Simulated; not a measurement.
## A point defect in SnO2: an electron-density study

Supercell: a = 7.56 Å, b = 7.56 Å, c = 11.56 Å, α = 73.48°, β = 73.48°, γ = 80.18°.

Theory: DFT PBE, scalar-relativistic, plane waves, PAW.

Core electrons are frozen (PAW), so the maps are meaningful between the atoms, not at the nuclei.

Part 1: The defect

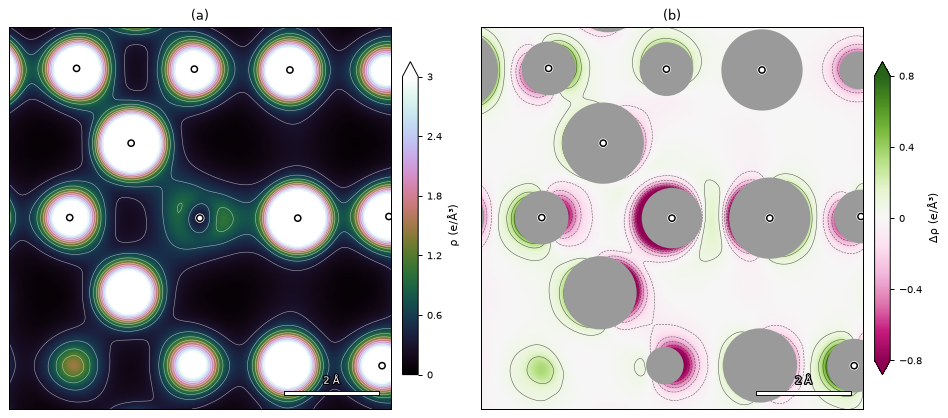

A point defect in SnO2, in a 48-site supercell (relaxed): (a) valence pseudo-density and (b) its difference from the perfect crystal, on a plane through the defect site (centre) and two of its neighbours; periodic copies of the defect may show near the edges. Circles mark nuclei; grey discs cover the cores in (b).

Host space group Pnnm; k mesh 2×2×1, Gaussian smearing of 0.05 eV; spin-polarised. The host cell comes from a database of computed structures, not from a measurement. Periodic copies of the defect are only 7.6 Å apart, so its states may overlap. The defect started at one place with small seeded moments; other sites and spin states weren't tried.

Question: Which defect is it: a tin vacancy, interstitial H or B on an oxygen site?

Answer: B on an oxygen site: the site holds an atom whose density differs from that of its host twins. Counted by group (filled d shells left out), the cell holds 3 valence electrons fewer than the perfect one.

Part 2: Spin

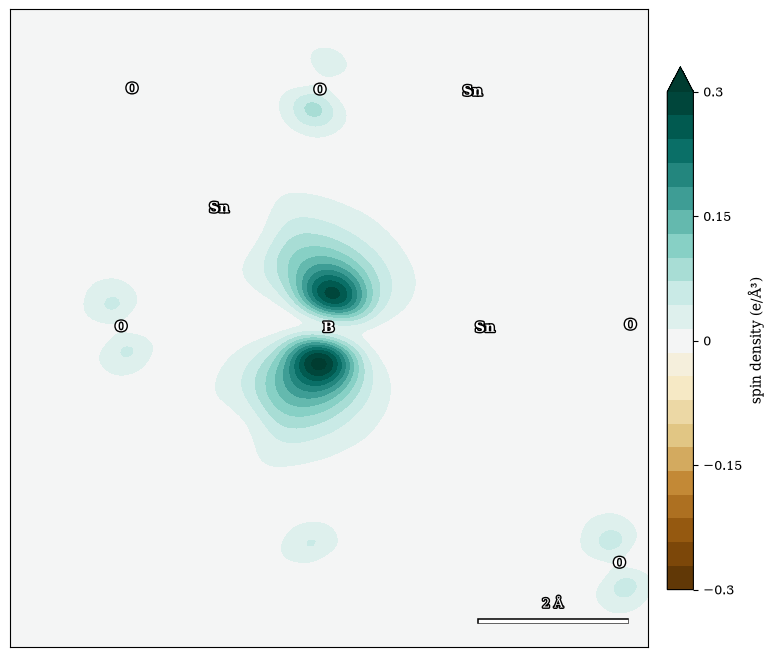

B on an oxygen site in SnO2 (48-site supercell, relaxed). Spin density (up less down): a map on a plane through the defect site (centre) and two of its neighbours; periodic copies of the defect may show near the edges.

Question: How large is the moment, and where does it sit?

Answer: The supercell carries 1.0 μB. The unpaired spin is localised: about 90 % of it stands above the even share that like atoms far from the site hold, and about 60 % lies on the four atoms within 2.3 Å of the site, out of 48. The largest shares are on the B atom at the site (45 %), one Sn atom 2.3 Å from the site (under 10 %), one O atom 3.0 Å from the site (under 10 %) and one O atom 3.3 Å from the site (under 10 %). Shares are sums over atomic cells sized by the Bader volumes, so neighbours' cells catch the tails of the central atom's orbitals, and their own moments can be near zero or opposite.

Part 3: States near the Fermi level

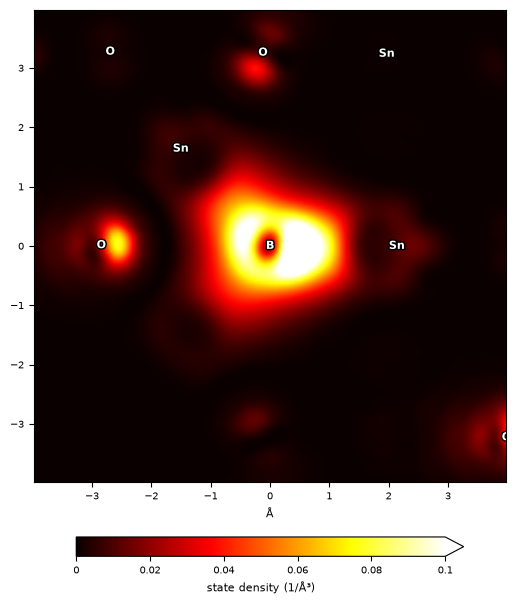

B on an oxygen site in SnO2 (48-site supercell, relaxed). Density of the Kohn–Sham states between −0.64 and −0.16 eV from the Fermi level (set midway between the highest filled and lowest empty level), scaled to one electron: a map on a plane through the defect site (centre) and two of its neighbours; periodic copies of the defect may show near the edges.

Question: Describe this state.

Answer: The summed density of these states is localised: about 85 % of it stands above the even share that like atoms far from the site hold, and about 45 % lies on the four atoms within 2.3 Å of the site, out of 48. The largest shares are on the B atom at the site (30 %), three O atoms 3.0 Å from the site (20 % together) and one O atom 2.9 Å from the site (under 10 %).
- Shares are sums over atomic cells sized by the Bader volumes.
- Projected on a minimal set of atomic orbitals, a measure other than the cells, its character is O 2p (50 %) and B 2p (35 %).
- The window holds 3 spin-orbitals, filled.
- The perfect supercell's gap on this k mesh is 0.8 eV (semilocal functionals narrow gaps, and a coarse mesh can miss the band edges).

Part 4: Changing the charge

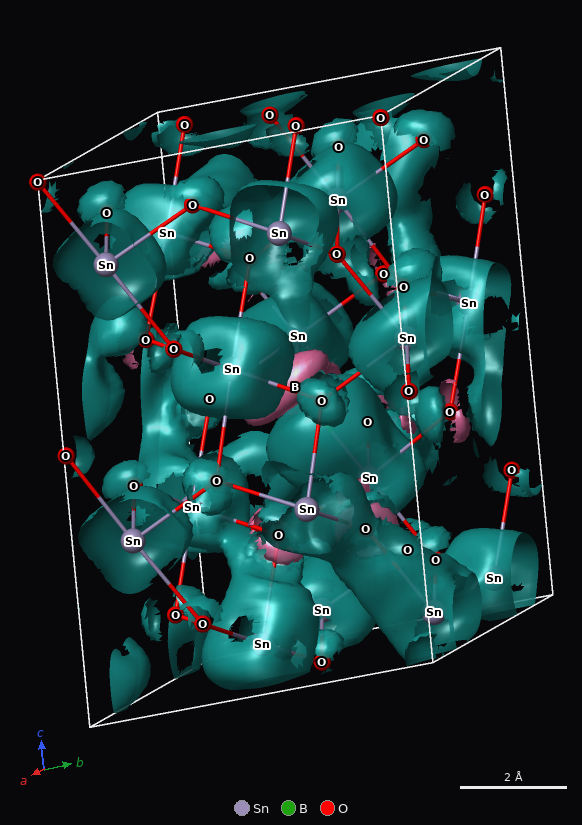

*B on an oxygen site in SnO2 (48-site supercell, charge −1 at the neutral defect's positions). Change of density from the neutral defect, for each electron added, positive where density is gained: teal surfaces at +0.003 and pink ones at −0.003 1/Å³, in the supercell (defect at the centre) seen slightly off an axis (the regions close to the nuclei are left out). Cores are masked to 0.9 Å (Sn), 0.7 Å (B) and 0.6 Å (O).*

Host space group Pnnm; k mesh 2×2×1, Gaussian smearing of 0.05 eV; spin-polarised; the charge is compensated by a uniform background, with no correction for the cell's size. The host cell comes from a database of computed structures, not from a measurement. Periodic copies of the defect are only 7.6 Å apart, so its states may overlap. The defect started at one place with small seeded moments; other sites and spin states weren't tried.

Question: Where does the charge come from or go?

Answer: The map is the change of the whole density, so it holds the host's screening as well as the carrier: about 15 % of it stands above the even share that like atoms far from the site hold, and about 20 % lies on the four atoms within 2.3 Å of the site, out of 48. The largest shares are on the B atom at the site (10 %). Shares are sums over atomic cells sized by the Bader volumes. The moment goes from 1.0 to 0.5 μB; a value that isn't whole means levels partly filled, by the smearing or over the k-points. The charged cell has no gap at its Fermi level and the moment changes by less than the charge: the charge is exchanged largely with partly filled bands or levels, so in this small cell it isn't a clean charge state of the defect, whatever the isolated defect does.

Run times: 2.3 min (neutral defect), 7.1 s (perfect supercell), 110 s (state densities) and 2.4 min (charged defect), on 4 threads of Arm Neoverse V2 (shared host).
